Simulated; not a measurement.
System: GaN, space group P6_3mc (No. 186).

Starting cell:
```
CELL_PARAMETERS angstrom
3.18000 0.00000 0.00000
-1.59000 2.75396 0.00000
0.00000 0.00000 5.16600
ATOMIC_POSITIONS crystal
Ga 0.33333 0.66667 0.00000
Ga 0.66667 0.33333 0.50000
N 0.33333 0.66667 0.37500
N 0.66667 0.33333 0.87500
```

Calculation: volume and cell lengths of one structure relaxed by several density functionals; plane waves with PAW datasets, Γ-centred k mesh. All runs: no spin polarisation.

| setting | value |
| --- | --- |
| occupations | Gaussian |
| smearing width | 0.02 eV |

The space group named is that of the starting cell.

What does the calculation give for the volume by functional? The cases: PBEsol; PBE; PBE+D3(BJ).

PBEsol gives 11.372 Å³/atom, PBE+D3(BJ) 11.523 Å³/atom and PBE 11.758 Å³/atom. The gap on the k mesh, in eV, is 1.875 for PBEsol, 1.710 for PBE and 1.843 for PBE+D3(BJ).

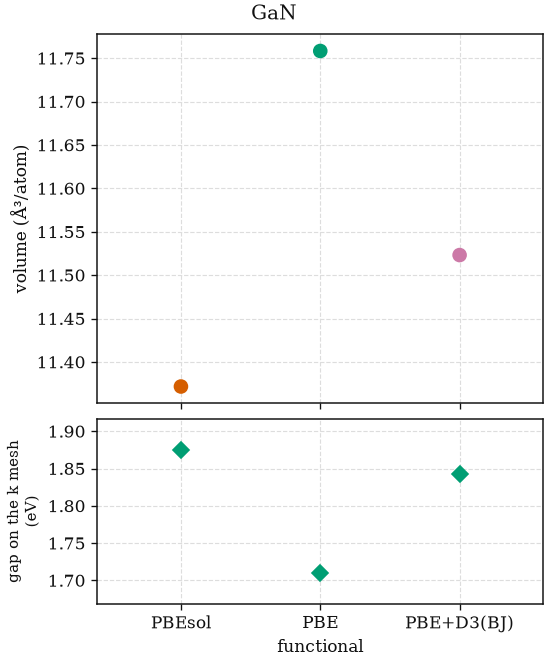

Timing: 3 of the runs behind this (inputs of 4 atoms) needed 13 to 84 s of wall time each, on 1 to 4 threads of Arm Neoverse V2 or Intel Xeon Platinum 8375C (Ice Lake). The hosts were shared, so the times are rough. The program was a development build.
